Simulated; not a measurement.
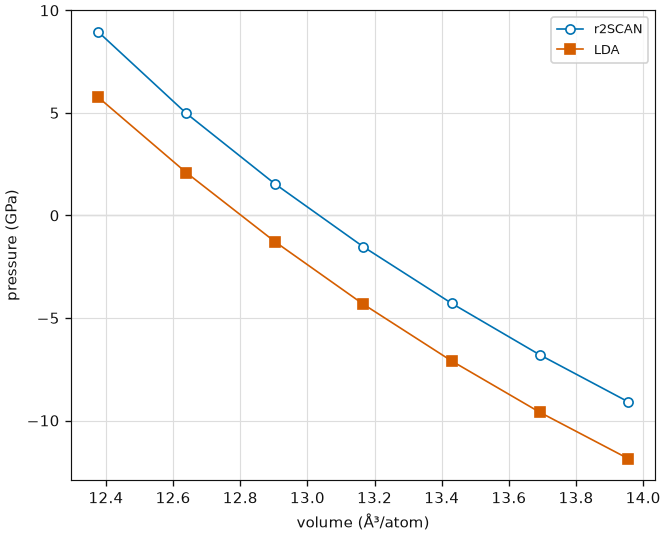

The figure shows the pressure against volume, with one curve for each functional, for Si₂Ni (space group Fm-3m).

Method: plane-wave DFT, collinear spins; energies at scaled volumes of the given cell, shape and fractions fixed, counted from the fit's minimum, third-order Birch-Murnaghan fit. All runs: collinear spin.

- k mesh: 9×9×9
- occupations: Fermi–Dirac
- smearing width: 0.05 eV
- potentials: built-in PAW

Settings that differ: r2SCAN: density cutoff 2000 eV, wave cutoff 500 eV; LDA: density cutoff 1680 eV, wave cutoff 420 eV.

Question: Order the curves by fitted equilibrium volume, smallest first.

Answer: LDA 12.800, r2SCAN 13.032 Å³/atom.

Question: Order the curves by fitted bulk modulus, smallest first.

Answer: r2SCAN 153.0, LDA 161.6 GPa.

Keep in mind: state may lie high (r2SCAN).

The computed values:

r2SCAN:
| volume (Å³/atom) | pressure (GPa) |
| --- | --- |
| 12.38 | 8.97 |
| 12.64 | 4.98 |
| 12.90 | 1.55 |
| 13.17 | −1.52 |
| 13.43 | −4.28 |
| 13.69 | −6.80 |
| 13.96 | −9.09 |

LDA:
| volume (Å³/atom) | pressure (GPa) |
| --- | --- |
| 12.38 | 5.78 |
| 12.64 | 2.09 |
| 12.90 | −1.27 |
| 13.17 | −4.32 |
| 13.43 | −7.09 |
| 13.69 | −9.60 |
| 13.96 | −11.86 |

Wall times with 3 atoms in the input: LDA single point (7 runs), 2.3 to 2.6 s each; r2SCAN single point (7 runs), 7.8 to 8.9 s each; LDA equation of state, 18 s; r2SCAN equation of state, 59 s. They ran on 2 threads of Arm Neoverse V1. The times give a sense of scale, and aren't a controlled comparison. The hosts were shared, so the times are rough. The program was a development build.
